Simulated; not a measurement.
# Ru: geometry relaxation (part 1 of 2)

Ru (slab, 16 atoms in the cell), computed with DFT PBE+D3(BJ), scalar-relativistic, plane waves, PAW, no spin polarisation.

The structure derives from an entry of the Crystallography Open Database. The input holds or restrains some coordinates. It belongs to a series of runs on one base structure; here: clean slab, lower planes held.

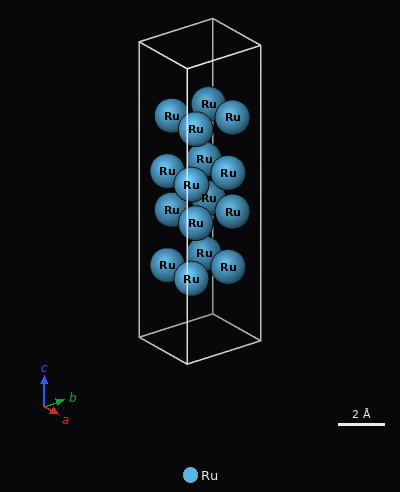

Fig. 1: The starting structure (spheres-only view of the cell of the calculation, with the vacuum cut short, seen slightly off an axis). An atom can appear more than once, as a periodic image.

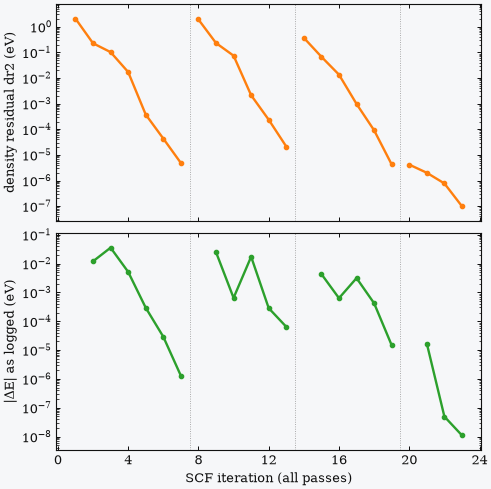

Fig. 2: Convergence of the self-consistent field: density residual dr2 and size of the energy change against the SCF iteration. The dotted lines part the SCF passes of the relaxation: geometry steps, rejected trials and re-solves on a re-selected basis. The passes take 7, 6, 6 and 4 iterations.

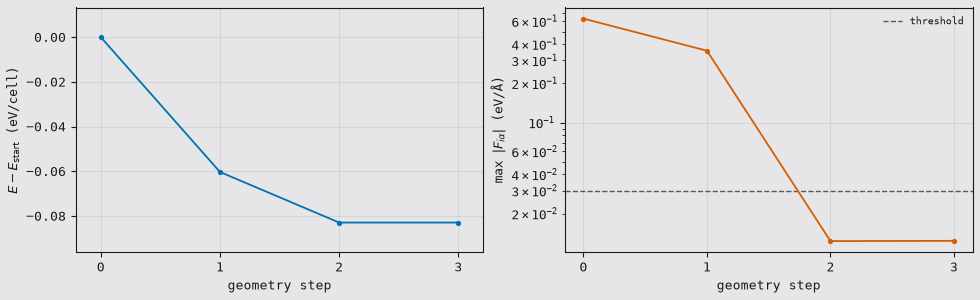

Fig. 3: Progress of the restrained relaxation, step by step (the first geometry is step 0 here and step 1 in the log).

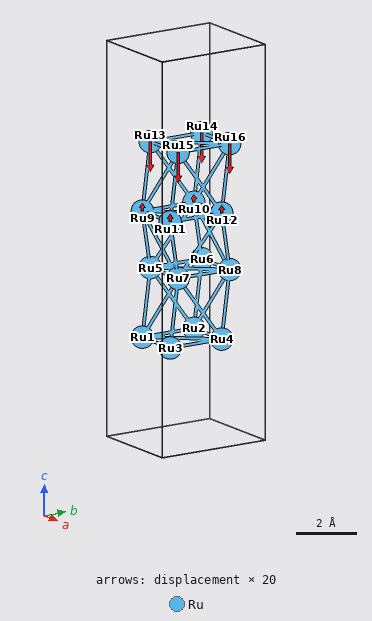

Fig. 4: The starting structure with the displacements as red arrows, magnified 20 times (ball-and-stick view of the cell of the calculation, with the vacuum cut short, seen slightly off an axis). The largest moves, 0.052 Å, are those of Ru13, Ru14, Ru15 and Ru16. The cell doesn't change. Among the contacts that change: Ru10–Ru13 2.641 → 2.588 Å, Ru5–Ru10 2.641 → 2.653 Å. Over 3 geometry steps the energy falls by 82.9 meV per cell of the calculation. Largest force component left free by the constraints: 0.63 eV/Å at the start, 0.012 eV/Å at the end. (Atoms are counted from 1 in the order of the input.)

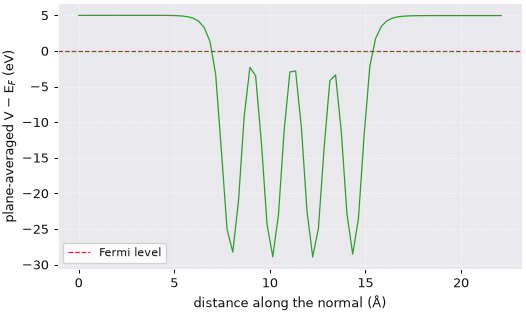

Fig. 5: Plane average of the electrostatic potential energy of an electron across the cell, from the Fermi level. The vacuum level lies 4.97 eV above the Fermi level on the upper side and 5.00 eV on the lower.

The input and output of the run follow.

**Input**
```yaml
crystal:
  lattice:
    - [5.3951895486, 0.0, 0.0]
    - [-2.6975947743, 4.6723712073, 0.0]
    - [0.0, 0.0, 22.3987269943]
  atoms:
    - { symbol: Ru, position: [0.3333333333, 0.1666666667, 0.3571631549] }
    - { symbol: Ru, position: [0.3333333333, 0.6666666667, 0.3571631549] }
    - { symbol: Ru, position: [0.8333333333, 0.1666666667, 0.3571631549] }
    - { symbol: Ru, position: [0.8333333333, 0.6666666667, 0.3571631549] }
    - { symbol: Ru, position: [0.1666666667, 0.3333333333, 0.4523877183] }
    - { symbol: Ru, position: [0.1666666667, 0.8333333333, 0.4523877183] }
    - { symbol: Ru, position: [0.6666666667, 0.3333333333, 0.4523877183] }
    - { symbol: Ru, position: [0.6666666667, 0.8333333333, 0.4523877183] }
    - { symbol: Ru, position: [0.3333333333, 0.1666666667, 0.5476122817] }
    - { symbol: Ru, position: [0.3333333333, 0.6666666667, 0.5476122817] }
    - { symbol: Ru, position: [0.8333333333, 0.1666666667, 0.5476122817] }
    - { symbol: Ru, position: [0.8333333333, 0.6666666667, 0.5476122817] }
    - { symbol: Ru, position: [0.1666666667, 0.3333333333, 0.6428368451] }
    - { symbol: Ru, position: [0.1666666667, 0.8333333333, 0.6428368451] }
    - { symbol: Ru, position: [0.6666666667, 0.3333333333, 0.6428368451] }
    - { symbol: Ru, position: [0.6666666667, 0.8333333333, 0.6428368451] }
basis:
  ecutwfc: 420
kpoints:
  mp_grid: { grid: [4, 4, 1] }
hamiltonian:
  xc: pbe
  dispersion: d3bj
scf:
  occupations: { method: gaussian, width: 0.1 }
output:
  forces: true
  eigenvalues: true
relax:
  adjacent_minimum: "off"
  f_tol: 0.03
  max_steps: 70
  constraints: [{ sites: [0, 1, 2, 3, 4, 5, 6, 7] }]
efield:
  axis: 3
  dipole_correction: true
  ramp_width: 0.04
```

Launched with:
```bash
dft run input.yaml --threads 8 --pin off --max-ram 20480MiB --backend cpu --events-out ev --progress --plain --runs-dir out
```

**The program's output**
```
Engine: dft, x86_64-unknown-linux-gnu
Pseudopotentials: kind: paw
Pseudopotential: Ru, paw, valence charge 16, recommended cutoff 420 eV (normal), Ru.paw
Functional definition: PBE
  parameter kappa = 0.804
  parameter beta = 0.06672455060314922
  exchange = pbe_x(kappa = kappa, mu = beta*pi^2/3)
  correlation = pbe_c(beta = beta)
Crystal: 16 atoms, lattice volume = 564.634 Å³
Basis set: ecut = 420 eV, 10977 PW (Γ), exchange–correlation on 80×80×300 points (8 copies of the dense FFT grid, shifted against one another)
Bands: 154, of which v1, the nominal top of the filled ones, is band 128 counted from 1 (127 counted from 0)
Symmetry: 24 space group operations
k-points: 4 of 16 (time reversal used)
Non-local potential: Ru, projectors of the file, l = 0: 3, l = 1: 2, l = 2: 2, l = 3: 1
PAW form: soft (Blöchl's): semilocal exchange-correlation on the pseudo side does not see the compensation charge
PAW one-centre angular grid: Ru, 590 points (default); XC on 64 Gauss nodes
Initial density: superposition of atomic densities (neutral atoms: chi_scale 0, normalization atom), corrected by the library's trained network
Initial wavefunctions: pseudopotential atomic-orbital guess
Functional: x = pbe(κ = 0.804, μ = 0.2195149727645171), c = pbe(β = 0.06672455060314922)
SCF iter   1: F=—  HF=-94057.989940 eV  |F-HF|=—  |Δ(HF+E_count)|=         —  Δρ=1.04e-2  dr2=2.07e0  ethr=1.77e-3  p=0.000 e·Å  D=2.19e-13 V/Å  ΔV_dip=-0.00 eV  dr2_dipole=6.55e-6  V_vac-E_F(+/−)=4.72/4.72 eV  ⟨swp⟩=7.2  Hψ=2477  notcnv=0
efield: sawtooth ramp at fractional position 0.9800 (placed from the atoms, in the widest stretch of the axis that holds none; the zero of the levels goes with the place), width 0.0400; the density the first Hamiltonian is built on has a dipole p = 0.000 e·Å; the dipole correction subtracts the counter field D = 2.19e-13 V/Å, which shifts the + side's vacuum level by -0.00 eV against the − side's; the planar-averaged density in the ramp window peaks in size at 1.1e-5 e/Å³
preconditioner: auto → LDOS  [metal: Δε(μ)=0.025 eV  Ē_g=4.331 eV  σ=0.100 eV  W_gap=0.14  n_scr=124 (ndim 8)  ℏωp=17.7 eV  f_vac=0.553  D(μ)=29.26/eV (n_scr^D=290)  β→1.0]
SCF iter   2: F=—  HF=-94057.977980 eV  |F-HF|=—  |Δ(HF+E_count)|=   1.20e-2  Δρ=6.71e-3  dr2=2.26e-1  ethr=8.09e-4  p=-0.000 e·Å  D=-2.75e-6 V/Å  ΔV_dip=0.00 eV  dr2_dipole=4.00e-6  V_vac-E_F(+/−)=4.87/4.87 eV  ⟨swp⟩=2.0  Hψ=729  notcnv=0  defer=17
SCF iter   3: F=—  HF=-94057.942412 eV  |F-HF|=—  |Δ(HF+E_count)|=   3.56e-2  Δρ=2.81e-3  dr2=1.02e-1  ethr=8.84e-5  p=-0.000 e·Å  D=-2.31e-6 V/Å  ΔV_dip=0.00 eV  dr2_dipole=1.05e-6  V_vac-E_F(+/−)=4.95/4.95 eV  ⟨swp⟩=2.8  Hψ=784  notcnv=0  defer=17
SCF iter   4: F=—  HF=-94057.937252 eV  |F-HF|=—  |Δ(HF+E_count)|=   5.16e-3  Δρ=9.29e-4  dr2=1.71e-2  ethr=4.00e-5  p=-0.000 e·Å  D=-2.52e-6 V/Å  ΔV_dip=0.00 eV  dr2_dipole=2.38e-7  V_vac-E_F(+/−)=4.98/4.98 eV  ⟨swp⟩=1.8  Hψ=583  notcnv=0  defer=17
SCF iter   5: F=—  HF=-94057.936958 eV  |F-HF|=—  |Δ(HF+E_count)|=   2.94e-4  Δρ=1.26e-4  dr2=3.74e-4  ethr=6.68e-6  p=-0.000 e·Å  D=-1.40e-6 V/Å  ΔV_dip=0.00 eV  dr2_dipole=3.17e-8  V_vac-E_F(+/−)=5.02/5.02 eV  ⟨swp⟩=2.0  Hψ=860  notcnv=0  defer=9
SCF iter   6: F=—  HF=-94057.936987 eV  |F-HF|=—  |Δ(HF+E_count)|=   2.90e-5  Δρ=5.39e-5  dr2=4.34e-5  ethr=1.46e-7  p=-0.000 e·Å  D=-4.52e-7 V/Å  ΔV_dip=0.00 eV  dr2_dipole=1.44e-9  V_vac-E_F(+/−)=5.03/5.03 eV  ⟨swp⟩=2.0  Hψ=760  notcnv=0  defer=9
SCF iter   7: F=-94057.936984 eV  HF=-94057.936986 eV  |F-HF|=1.95e-6  |Δ(HF+E_count)|=   1.29e-6  Δρ=2.12e-5  dr2=4.85e-6  ethr=8.79e-9  p=-0.000 e·Å  D=-2.05e-7 V/Å  ΔV_dip=0.00 eV  dr2_dipole=5.87e-11  V_vac-E_F(+/−)=5.04/5.04 eV  ⟨swp⟩=11.8  Hψ=2849  notcnv=0
SCF 1 converged in 7 iterations: F = -94057.936984 eV  dr2 = 4.85e-6
  greatest PAW one-centre occupation: 0.998 electrons in one spin orbital (limit 2), on the Ru atom at site 15 (counted from 0), in its partial waves of l = 0
relax step   1: F+E_penalty+E_count = -94057.93698376 eV  Δ(F+E_penalty+E_count) = +0.000e0 eV  max|allowed force component| = 6.291e-1 eV/Å  Δτ_max = 0.0000 Å  (7 SCF iters, dr2 threshold 2.25e-5 eV, accepted)
Initial density: handed on by an earlier stage of this run
Initial wavefunctions: those handed on with the density
iter 1 solved again at ethr=8.32e-4 eV; its pass at ethr=3.10e-3 eV (dr2=2.13e0 eV) is discarded
SCF iter   1: F=—  HF=-94058.038622 eV  |F-HF|=—  |Δ(HF+E_count)|=         —  Δρ=6.61e-3  dr2=1.91e0  ethr=8.32e-4  p=-0.000 e·Å  D=-4.75e-7 V/Å  ΔV_dip=0.00 eV  dr2_dipole=7.79e-1  V_vac-E_F(+/−)=5.01/5.01 eV  ⟨swp⟩=1.0  Hψ=1705  notcnv=0  defer=50
efield: sawtooth ramp at fractional position 0.9800 (handed on by an earlier solve), width 0.0400; the density the first Hamiltonian is built on has a dipole p = -0.000 e·Å; the dipole correction subtracts the counter field D = -4.75e-7 V/Å, which shifts the + side's vacuum level by +0.00 eV against the − side's; the planar-averaged density in the ramp window peaks in size at 1.8e-6 e/Å³
preconditioner: auto → LDOS  [metal: Δε(μ)=0.093 eV  Ē_g=4.421 eV  σ=0.100 eV  W_gap=0.44  n_scr=124 (ndim 8)  ℏωp=17.7 eV  f_vac=0.557  D(μ)=28.89/eV (n_scr^D=278)  β→1.0]
SCF iter   2: F=—  HF=-94058.013663 eV  |F-HF|=—  |Δ(HF+E_count)|=   2.50e-2  Δρ=2.16e-3  dr2=2.31e-1  ethr=7.44e-4  p=0.003 e·Å  D=1.00e-3 V/Å  ΔV_dip=-0.02 eV  dr2_dipole=8.54e-2  V_vac-E_F(+/−)=4.97/4.99 eV  ⟨swp⟩=1.8  Hψ=570  notcnv=0  defer=50
SCF iter   3: F=—  HF=-94058.014309 eV  |F-HF|=—  |Δ(HF+E_count)|=   6.46e-4  Δρ=2.56e-3  dr2=7.41e-2  ethr=9.03e-5  p=0.006 e·Å  D=1.78e-3 V/Å  ΔV_dip=-0.04 eV  dr2_dipole=1.74e-3  V_vac-E_F(+/−)=4.96/5.00 eV  ⟨swp⟩=3.2  Hψ=1159  notcnv=0  defer=50
SCF iter   4: F=—  HF=-94057.996963 eV  |F-HF|=—  |Δ(HF+E_count)|=   1.73e-2  Δρ=4.51e-4  dr2=2.12e-3  ethr=2.89e-5  p=0.006 e·Å  D=2.06e-3 V/Å  ΔV_dip=-0.05 eV  dr2_dipole=2.29e-4  V_vac-E_F(+/−)=4.95/4.99 eV  ⟨swp⟩=2.8  Hψ=987  notcnv=0  defer=50
SCF iter   5: F=—  HF=-94057.997248 eV  |F-HF|=—  |Δ(HF+E_count)|=   2.85e-4  Δρ=1.28e-4  dr2=2.36e-4  ethr=8.30e-7  p=0.007 e·Å  D=2.22e-3 V/Å  ΔV_dip=-0.05 eV  dr2_dipole=7.22e-5  V_vac-E_F(+/−)=4.95/5.00 eV  ⟨swp⟩=2.8  Hψ=1119  notcnv=0  defer=50
SCF iter   6: F=-94057.997303 eV  HF=-94057.997313 eV  |F-HF|=9.84e-6  |Δ(HF+E_count)|=   6.41e-5  Δρ=3.59e-5  dr2=2.12e-5  ethr=9.66e-9  p=0.008 e·Å  D=2.45e-3 V/Å  ΔV_dip=-0.05 eV  dr2_dipole=1.47e-6  V_vac-E_F(+/−)=4.94/4.99 eV  ⟨swp⟩=12.5  Hψ=3273  notcnv=0
SCF 2 converged in 6 iterations: F = -94057.997303 eV  dr2 = 2.12e-5
relax step   2: F+E_penalty+E_count = -94057.99730280 eV  Δ(F+E_penalty+E_count) = -6.032e-2 eV  max|allowed force component| = 3.565e-1 eV/Å  Δτ_max = 0.0893 Å  (6 SCF iters, dr2 threshold 2.47e-5 eV, accepted)
SCF iter   1: F=—  HF=-94058.026330 eV  |F-HF|=—  |Δ(HF+E_count)|=         —  Δρ=2.96e-3  dr2=3.68e-1  ethr=1.34e-3  p=0.008 e·Å  D=2.45e-3 V/Å  ΔV_dip=-0.05 eV  dr2_dipole=1.37e-1  V_vac-E_F(+/−)=4.95/5.00 eV  ⟨swp⟩=2.2  Hψ=809  notcnv=0  defer=41
efield: sawtooth ramp at fractional position 0.9800 (handed on by an earlier solve), width 0.0400; the density the first Hamiltonian is built on has a dipole p = 0.008 e·Å; the dipole correction subtracts the counter field D = 2.45e-3 V/Å, which shifts the + side's vacuum level by -0.05 eV against the − side's; the planar-averaged density in the ramp window peaks in size at 1.7e-6 e/Å³
preconditioner: auto → LDOS  [metal: Δε(μ)=0.041 eV  Ē_g=4.380 eV  σ=0.100 eV  W_gap=0.23  n_scr=124 (ndim 8)  ℏωp=17.7 eV  f_vac=0.553  D(μ)=31.05/eV (n_scr^D=304)  β→1.0]
SCF iter   2: F=—  HF=-94058.021995 eV  |F-HF|=—  |Δ(HF+E_count)|=   4.33e-3  Δρ=8.83e-4  dr2=6.72e-2  ethr=1.44e-4  p=0.009 e·Å  D=2.74e-3 V/Å  ΔV_dip=-0.06 eV  dr2_dipole=2.79e-2  V_vac-E_F(+/−)=4.95/5.01 eV  ⟨swp⟩=1.0  Hψ=712  notcnv=0  defer=47
SCF iter   3: F=—  HF=-94058.022628 eV  |F-HF|=—  |Δ(HF+E_count)|=   6.32e-4  Δρ=1.19e-3  dr2=1.35e-2  ethr=2.63e-5  p=0.007 e·Å  D=2.16e-3 V/Å  ΔV_dip=-0.05 eV  dr2_dipole=1.00e-4  V_vac-E_F(+/−)=4.96/5.01 eV  ⟨swp⟩=2.0  Hψ=802  notcnv=0  defer=47
SCF iter   4: F=—  HF=-94058.019493 eV  |F-HF|=—  |Δ(HF+E_count)|=   3.14e-3  Δρ=2.47e-4  dr2=9.72e-4  ethr=5.29e-6  p=0.007 e·Å  D=2.14e-3 V/Å  ΔV_dip=-0.05 eV  dr2_dipole=1.72e-4  V_vac-E_F(+/−)=4.96/5.01 eV  ⟨swp⟩=2.8  Hψ=1035  notcnv=0  defer=47
SCF iter   5: F=—  HF=-94058.019912 eV  |F-HF|=—  |Δ(HF+E_count)|=   4.20e-4  Δρ=6.35e-5  dr2=9.10e-5  ethr=3.80e-7  p=0.006 e·Å  D=2.06e-3 V/Å  ΔV_dip=-0.05 eV  dr2_dipole=3.92e-5  V_vac-E_F(+/−)=4.96/5.01 eV  ⟨swp⟩=2.8  Hψ=960  notcnv=0  defer=47
SCF iter   6: F=-94058.019925 eV  HF=-94058.019927 eV  |F-HF|=1.74e-6  |Δ(HF+E_count)|=   1.47e-5  Δρ=1.82e-5  dr2=4.24e-6  ethr=3.10e-9  p=0.006 e·Å  D=1.96e-3 V/Å  ΔV_dip=-0.04 eV  dr2_dipole=1.02e-6  V_vac-E_F(+/−)=4.96/5.01 eV  ⟨swp⟩=11.8  Hψ=3254  notcnv=0
SCF 3 converged in 6 iterations: F = -94058.019925 eV  dr2 = 4.24e-6
relax step   3: F+E_penalty+E_count = -94058.01992508 eV  Δ(F+E_penalty+E_count) = -2.262e-2 eV  max|allowed force component| = 1.229e-2 eV/Å  Δτ_max = 0.0373 Å  (6 SCF iters, dr2 threshold 7.94e-6 eV, accepted)
iter 1 solved again at ethr=1.64e-9 eV; its pass at ethr=3.10e-3 eV (dr2=4.19e-6 eV) is discarded
SCF iter   1: F=—  HF=-94058.019946 eV  |F-HF|=—  |Δ(HF+E_count)|=         —  Δρ=1.83e-5  dr2=4.18e-6  ethr=1.64e-9  p=0.006 e·Å  D=1.96e-3 V/Å  ΔV_dip=-0.04 eV  dr2_dipole=8.78e-7  V_vac-E_F(+/−)=4.96/5.01 eV  ⟨swp⟩=1.0  Hψ=1456  notcnv=0
efield: sawtooth ramp at fractional position 0.9800 (handed on by an earlier solve), width 0.0400; the density the first Hamiltonian is built on has a dipole p = 0.006 e·Å; the dipole correction subtracts the counter field D = 1.96e-3 V/Å, which shifts the + side's vacuum level by -0.04 eV against the − side's; the planar-averaged density in the ramp window peaks in size at 1.5e-6 e/Å³
preconditioner: auto → LDOS  [metal: Δε(μ)=0.041 eV  Ē_g=4.380 eV  σ=0.100 eV  W_gap=0.23  n_scr=124 (ndim 8)  ℏωp=17.7 eV  f_vac=0.553  D(μ)=31.06/eV (n_scr^D=304)  β→1.0]
SCF iter   2: F=—  HF=-94058.019929 eV  |F-HF|=—  |Δ(HF+E_count)|=   1.68e-5  Δρ=1.08e-5  dr2=2.01e-6  ethr=1.63e-9  p=0.006 e·Å  D=1.89e-3 V/Å  ΔV_dip=-0.04 eV  dr2_dipole=4.79e-7  V_vac-E_F(+/−)=4.96/5.01 eV  ⟨swp⟩=2.0  Hψ=816  notcnv=0
SCF iter   3: F=—  HF=-94058.019929 eV  |F-HF|=—  |Δ(HF+E_count)|=   4.93e-8  Δρ=6.40e-6  dr2=7.72e-7  ethr=7.84e-10  p=0.006 e·Å  D=1.87e-3 V/Å  ΔV_dip=-0.04 eV  dr2_dipole=2.91e-7  V_vac-E_F(+/−)=4.96/5.01 eV  ⟨swp⟩=2.5  Hψ=893  notcnv=0
SCF iter   4: F=-94058.019929 eV  HF=-94058.019929 eV  |F-HF|=7.17e-8  |Δ(HF+E_count)|=   1.10e-8  Δρ=2.59e-6  dr2=9.94e-8  ethr=3.91e-11  p=0.006 e·Å  D=1.84e-3 V/Å  ΔV_dip=-0.04 eV  dr2_dipole=6.05e-8  V_vac-E_F(+/−)=4.96/5.01 eV  ⟨swp⟩=5.8  Hψ=2785  notcnv=0
SCF 4 converged in 4 iterations: F = -94058.019929 eV  dr2 = 9.94e-8
relax step   4: F+E_penalty+E_count = -94058.01992887 eV  Δ(F+E_penalty+E_count) = -3.789e-6 eV  max|allowed force component| = 1.235e-2 eV/Å  Δτ_max = 0.0000 Å  (4 SCF iters, accepted)
SCF converged after 4 iterations
Free energy (F): -94058.019929 eV
Harris-Foulkes:  -94058.019929 eV  (|F-HF|=7.17e-8)
Internal energy: -94057.864619 eV  (E = F + TS)
E sigma→0 (E₀):  -94057.942274 eV
Entropy (-TS):   -0.155310 eV (-9.707 meV/atom)
Fermi energy:    6.061258 eV
Dipole field:    D = 0.001646 V/Å  (p = 0.005137 e·Å, saw-weighted, corrected)
Work function:   Φ+ = 4.9666 eV   Φ− = 5.0035 eV
Levels:          The Fermi level and band energies are counted from a zero that moves with the ramp; work functions are not
--- Per-component energies (eV) ---
  E_band       = -5284.764918
  E_kinetic    = 8220.300565
  E_local      = -367625.315385  (includes V_loc(G=0)·N_el)
  E_nonlocal   = 5498.020038
  E_hartree    = 177994.000248
  E_xc         = -3038.665855
  E_vxc        = -3813.467435  (∫ρ·V_xc dr)
  E_paw        = -55375.168442  (= ΣΔE_a)
  E_vpaw       = -3552.364382  (= ΣTr[D̂ρ^β])
  E_aug_tail   = -0.003093  (compensation charges beyond the density's cutoff)
  E_efield     = 0.000004  (sawtooth field / dipole correction)
  E_vefield    = 0.003992  (∫n·V_field dr)
  E_ewald      = 140276.347658
  E_disp       = -7.380356  (pairwise vdW)
  E_smearing   = -0.155310  (= −TS)
  E_closure    = 0.000000  (closes the sum)
  Σ components = -94058.019929   (vs F -94058.019929, Δ=0.00e0)
```

A run of the PBE+D3(BJ) relaxation behind this (16 atoms in its input) took 2.1 min of wall time on 8 threads of Intel Xeon at 2.5 GHz (Skylake/Cascade Lake), with a peak memory of 1.6 GiB. The host was shared with other jobs. The program was a development build.
